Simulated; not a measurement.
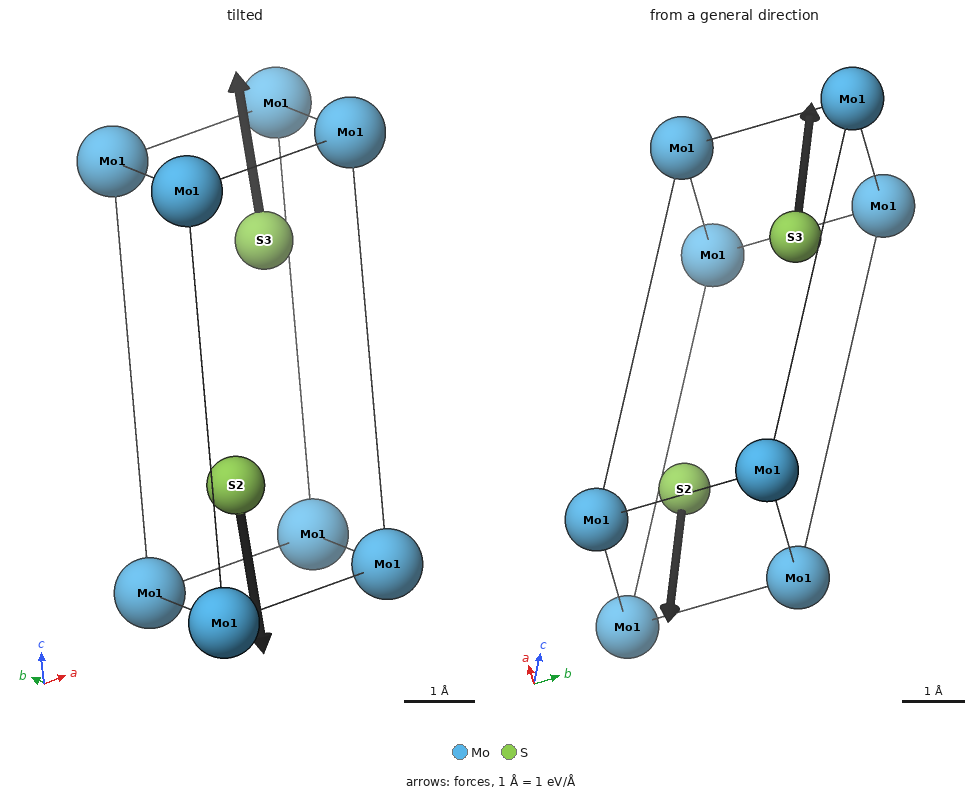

A spheres-only picture of a crystal structure, seen slightly off an axis and from a general direction. The parallelepiped is the cell (the run's own, in a reduced setting). The arrows are the computed forces on the atoms.

System: MoS2. Calculation details: unnamed code, DFT PBE+D3(BJ), scalar-relativistic, plane waves, PAW; cutoff 420 eV, k-points about 0.12 Å⁻¹ apart, Gaussian smearing of 0.15 eV, no spin polarisation.

Q: Does the picture show a structure at its energy minimum?

A: No. The atoms still feel forces of up to about 2.1 eV/Å, far above a usual threshold of 0.01 to 0.03 eV/Å.

Q: Which atom is pushed hardest?

A: S2 and S3, about 2.1 eV/Å.

The initial geometry was a structure as deposited in the Crystallography Open Database. The cell was then strained or its atoms displaced on purpose. The program was used for an electronic-structure calculation on it.

Run time: the PBE+D3(BJ) single point behind this (3 atoms in its input) needed 9.2 s on one thread of AMD EPYC 9R45 (Zen 5), with a peak memory of 0.79 GiB. The host was shared, and the program was a development build.
